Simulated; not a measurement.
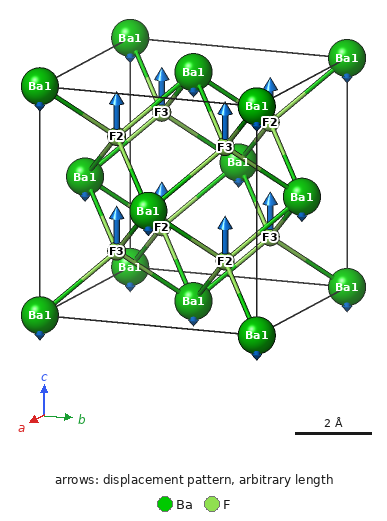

The lowest optical mode of solid BaF2 relaxed at 1 GPa, space group Fm-3m (No. 225), at the zone centre. Displacements are drawn as blue arrows; their common scale and sign are arbitrary. A ball-and-stick model of the conventional cell (4 times the calculation's cell), seen slightly off an axis. Lengths and directions refer to the drawn axes.

The calculation used DFT PBE, scalar-relativistic, plane waves, PAW.

The input:
```yaml
crystal:
  lattice:
    - [0.0, 3.1049090439, 3.1049090439]
    - [3.1049090439, 0.0, 3.1049090439]
    - [3.1049090439, 3.1049090439, 0.0]
  atoms:
    - { symbol: Ba, position: [0.0, 0.0, 0.0] }
    - { symbol: F, position: [0.25, 0.25, 0.25] }
    - { symbol: F, position: [0.75, 0.75, 0.75] }
basis:
  ecutwfc: 420
kpoints:
  mp_grid: { grid: [6, 6, 6] }
hamiltonian:
  xc: pbe
scf:
  occupations: { method: fixed }
output:
  eigenvalues: true
phonons:
  method: dfpt
  dielectric: true
  rigid_motions: translations
  eigenvectors: true
```

Command:
```bash
dft run input.yaml --threads 1 --pin off --max-ram 1228MiB --backend cpu --events-out ev --progress --plain --runs-dir out
```

Frequencies are those without the non-analytic (LO–TO) term.

Is this crystal at a minimum with respect to the drawn distortion?

Answer. Yes: this softest mode has a real frequency, and so have all others here. That speaks for this wave vector alone: the rest of the zone isn't judged here. This is the T₁u mode (triply degenerate; one member of the set is drawn) at 172 cm⁻¹, the lowest optical level, infrared-active by symmetry. The F sublattice moves against the Ba sublattice, along c; the kinetic energy is shared as F 78 %, Ba 22 %. Its infrared intensity is 16 (D/Å)²/amu for the set. The value is the transverse one; the longitudinal partner lies at 330 cm⁻¹.

The PBE phonon run behind this needed 39 s of wall time on one thread of Arm Neoverse N1, with a peak memory of 0.53 GiB. The host was shared, so the time is rough. The program was a development build.
